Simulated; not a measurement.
Here is a crystal structure:

```cif
data_structure
_symmetry_space_group_name_H-M 'P 1'
_symmetry_Int_Tables_number 1
_cell_length_a 5.4611
_cell_length_b 3.1529
_cell_length_c 6.2667
_cell_angle_alpha 90.000
_cell_angle_beta 106.887
_cell_angle_gamma 90.000
_cell_volume 103.25
loop_
_atom_site_label
_atom_site_type_symbol
_atom_site_fract_x
_atom_site_fract_y
_atom_site_fract_z
_atom_site_occupancy
Mo1 Mo 0.02746 0.00000 0.99995 1
S1 S 0.20524 0.00000 0.73932 1
S2 S 0.87924 0.50000 0.26083 1
Mo2 Mo 0.52746 0.50000 0.99995 1
S3 S 0.70524 0.50000 0.73932 1
S4 S 0.37924 0.00000 0.26083 1
```

Q: Give a crystallographic description of this input.

A: The compound is MoS₂. It takes space group Cm (No. 8) on a base-centred monoclinic lattice. With Z = 2, the cell contains 2 Mo, 4 S. Each Mo atom is coordinated by six S in a distorted trigonal prismatic arrangement at 2.13 to 2.57 Å. S sits among three Mo in a trigonal pyramidal arrangement at 2.13 to 2.57 Å. Some metal-metal contacts may not be counted. The contacts within bonding distance build MoS2 layers parallel to (001).

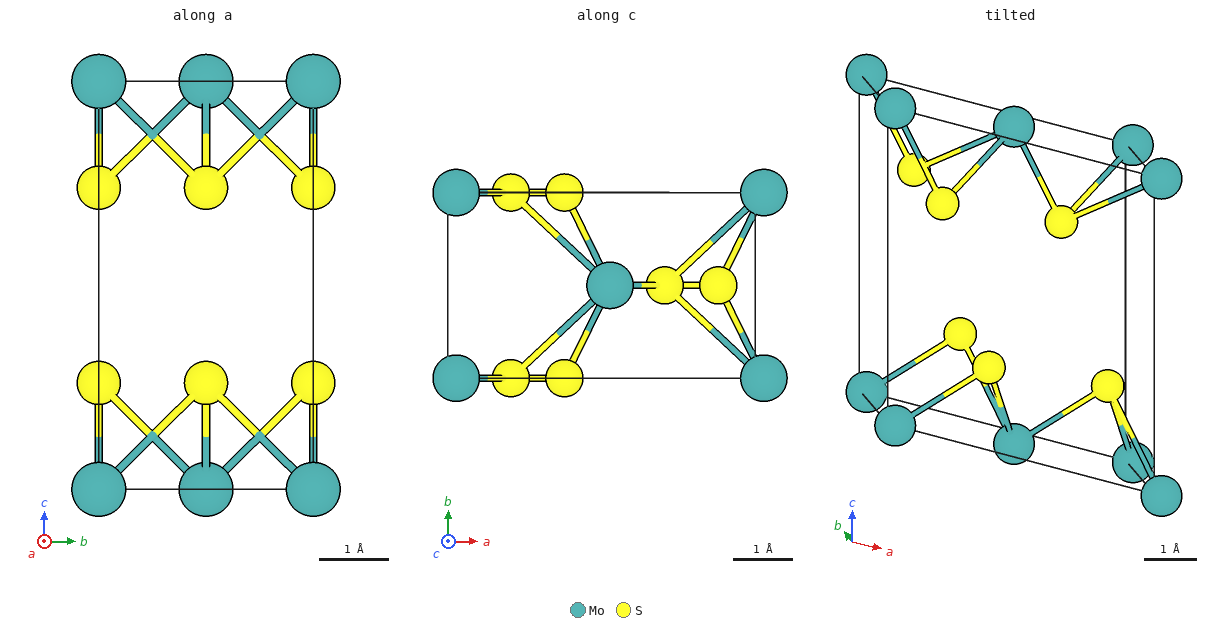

We look at a ball-and-stick model of the crystal along the a axis, along the c axis and slightly off an axis. Lines trace the edges of the conventional unit cell. Colours: molybdenum teal, sulfur yellow.

The initial geometry was a structure as deposited in the Crystallography Open Database. The cell was then strained or its atoms displaced on purpose. It was run through an electronic-structure code as a DFT input.

At this level of theory the run's own cell isn't at rest (compressed, at 11 GPa and forces up to 7.5 eV/Å), so its distances can differ from those at equilibrium, the more so the softer the solid.

Cost: the PBE+D3(BJ) single point behind this (3 atoms in its input) took 41 s of wall time on 2 threads of Intel Xeon at 2.5 GHz (Skylake/Cascade Lake), with a peak memory of 0.7 GiB. Command: `dft run input.yaml --threads 2 --pin off --max-ram 5120MiB --backend cpu --events-out ev --progress --plain --runs-dir out`. The host was shared with other jobs. The program was a development build.
